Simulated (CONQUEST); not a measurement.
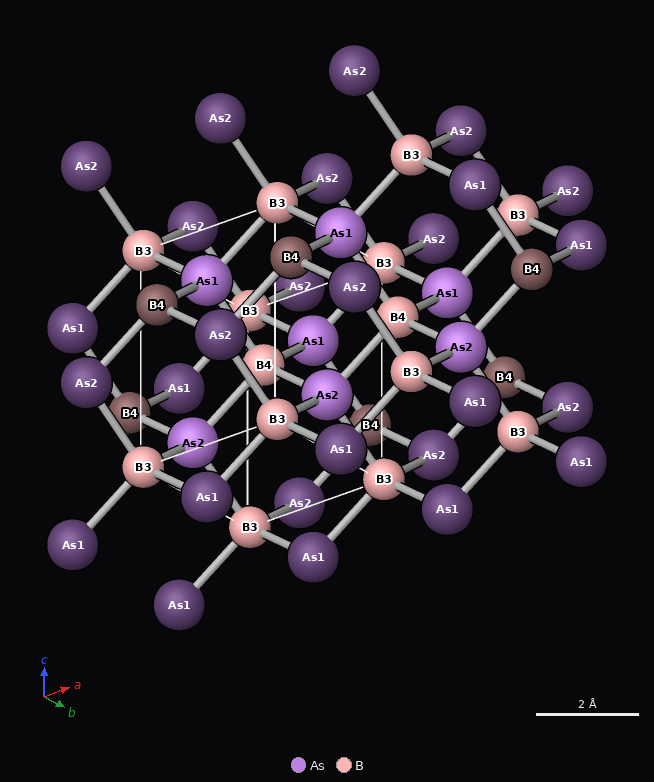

**Figure 1.** The structure as given in the input (ball-and-stick view of the cell of the calculation, repeated 2 × 1 × 1, seen at an oblique angle; neighbours outside the cell are drawn fainter; atoms are numbered from 1 in the order of the input). Near neighbours in the crystal (not all of them lie inside the picture): As has 4 B at 1.95 to 2.13 Å; B has 4 As at 1.95 to 2.13 Å.

Band-structure run, with input and output: BAs

The run: band-structure run of BAs (P1, 4 atoms in the cell). Method and program: Kohn-Sham DFT of a periodic cell, PBE with D2, PseudoDojo NC PBE, spin-polarised (CONQUEST 1.3).

The structure derives from an entry of the Crystallography Open Database. It belongs to a series of runs on one base structure; here: atoms moved at random by about 0.1 A.

**Output**
```
Simulation cell dimensions:     6.3832 a0 x     6.3832 a0 x     9.0272 a0

      Atomic coordinates (a0)
         Atom         X         Y         Z  Species
            1    3.1147    0.0204    6.8586        1
            2    6.3063    3.2120    2.3450        2
            3    0.1263    6.3665    0.0001        3
            4    3.3179    3.1749    4.5137        3
    Using
        This calculation includes non-local pseudopotentials,
         with a maximum core radius of      6.96235608

    Job title: BAs
    Job to be run: static calculation

    Ground state search:
      Support functions represented with PAO basis
      1:1 PAO to SF mapping
      Spin-polarised electrons; population difference free
      Solving for the K matrix using diagonalisation
      Using Fermi-Dirac smearing

    Integration grid size:     32 x   32 x   48

    Integration grid spacing:  0.199 a0 x 0.199 a0 x 0.188 a0

    Number of species:  3
    --------------------------------------------------------
    |   #  mass (au)  Charge (e)  SF Rad (a0)  NSF  Label  |
    --------------------------------------------------------
    |   1     74.920      15.000        7.181   18  As_1   |
    |   2     74.920      15.000        7.181   18  As_2   |
    |   3     10.810       3.000        7.181   13  B      |
    --------------------------------------------------------

    The functional used will be GGA PBE96

           radial cut-off to be used is taken to be max PAO cut-off radius for this species:    6.962356

           greatest ang. mom. for making density from PAOs:  2

           radial cut-off to be used is taken to be max PAO cut-off radius for this species:    6.962356

           greatest ang. mom. for making density from PAOs:  2

           radial cut-off to be used is taken to be max PAO cut-off radius for this species:    6.814252

           greatest ang. mom. for making density from PAOs:  2
    Minimum blocs/proc is      768. Maximum blocs/proc is      768
    set_atom_dens: In set_atomic_density, electrons (spin=1):      18.125000000000
    set_atom_dens: In set_atomic_density, electrons (spin=2):      17.875000000000
 matrix_size & matrix_size_padH =           62          62

    Screened ion int: energy:    -166.077084497516 Ha

          Harris-Foulkes Energy            :      -217.978809210023883 Ha
          GroundState Energy (E-(1/2)TS)   :      -217.978809357131695 Ha
          Free Energy (E-TS)               :      -217.978809504239479 Ha
          DFT Total Energy                 :      -217.913903641737249 Ha
          Total number of electrons        :        36.000015125808915
          Number of electrons spin up      :        18.000010223280135
          Number of electrons spin down    :        18.000004902528779
          Spin polarisation (NeUP - NeDN)  :         0.000005320751356
      | Number of electrons (u/d)=        18.000010       18.000005
      |* band energy as 2Tr[K.H] =       -37.055296943716911 Ha
      |  screened ion-ion energy =      -166.077084497515784 Ha
      |  Ha correction           =         0.159780256730487 Ha
      |  XC correction           =       -14.960891151714407 Ha
      | GS Energy as E-(1/2)TS   =      -217.978809357131695 Ha
      | Free Energy as E-TS      =      -217.978809504239479 Ha
      |* Harris-Foulkes energy   =      -217.978809210023883 Ha
      |* DFT total energy        =      -217.913903641737249 Ha
      |  estimated accuracy      =        -0.064905568286633 Ha
    get_E_and_F: Change in energy during last step of electronic optimisation:  0.00000E+00

    BIBLIOGRAPHY: Please consider citing the following references in the conquest.bib file

    CONQUEST:         Bowler2002pt, Miyazaki2004, Nakata2020
    Basis:            Bowler2019
    DM:               Bowler:2006xr
    Pseudopotentials: Hamann2013, Bowler2019
    XC functional:    Perdew1996
```

**File coords.dat**
```
    6.3832096780     0.0000000000     0.0000000000
    0.0000000000     6.3832096780     0.0000000000
    0.0000000000     0.0000000000     9.0272216973
4
  0.4879570000   0.0031990000   0.7597710000 1 T T T
  0.9879570000   0.5031990000   0.2597710000 2 T T T
  0.0197895000   0.9973805000   0.0000095000 3 T T T
  0.5197895000   0.4973805000   0.5000095000 3 T T T
```

The run was set up as follows.

**Input file**
```
IO.Title BAs
IO.Coordinates coords.dat
IO.FractionalAtomicCoords T
IO.Iprint 2
IO.Iprint_init 1
General.NumberOfSpecies 3
General.PseudopotentialType hamann
General.DFT_D2 T
AtomMove.TypeOfRun static
AtomMove.FullStress T
Grid.GridCutoff 100
DM.SolutionMethod diagon
Diag.MPMesh F
Diag.kT 0.00099223
minE.SCTolerance 1e-6
SC.MaxIters 100
Spin.SpinPolarised T
Spin.FixSpin F
SC.LinearMixingFactor 0.3
SC.MaxPulay 8
minE.SelfConsistent F
General.LoadRho T
Diag.KspaceLines T
Diag.NumKptLines 9
Diag.NumKpts 8
IO.writeDOS T
%block ChemicalSpeciesLabel
1 74.920 As_1
2 74.920 As_2
3 10.810 B
%endblock
%block As_1
Atom.SpinNeUp 7.7500
Atom.SpinNeDn 7.2500
%endblock
%block As_2
Atom.SpinNeUp 7.3750
Atom.SpinNeDn 7.6250
%endblock
%block B
Atom.SpinNeUp 1.5000
Atom.SpinNeDn 1.5000
%endblock
%block Diag.KpointLines
0.000000 0.000000 0.000000
0.000000 0.500000 0.000000
0.000000 0.500000 0.000000
0.500000 0.500000 0.000000
0.500000 0.500000 0.000000
0.000000 0.000000 0.000000
0.000000 0.000000 0.000000
0.000000 0.000000 0.500000
0.000000 0.000000 0.500000
0.000000 0.500000 0.500000
0.000000 0.500000 0.500000
0.500000 0.500000 0.500000
0.500000 0.500000 0.500000
0.000000 0.000000 0.500000
0.000000 0.500000 0.000000
0.000000 0.500000 0.500000
0.500000 0.500000 0.000000
0.500000 0.500000 0.500000
%endblock
```

Launch command:
```bash
Conquest (self-consistent run, then this one in the same folder)
```

**Results in brief**

| quantity | value |
| --- | --- |
| outcome | converged |
| space group (tolerance 0.01 Å) | P1 (1) |
| electrons treated | 36 |
| Fermi energy of the self-consistent step | −4.239 eV |
| gap on the band path | 0.46 eV |
| net moment of the cell | 0.00 μB |
| hardware | 1 thread of AMD EPYC (Zen 5), 16 GiB of memory available, shared host |
| wall time | 9 s |
| peak memory | 0.46 GiB |
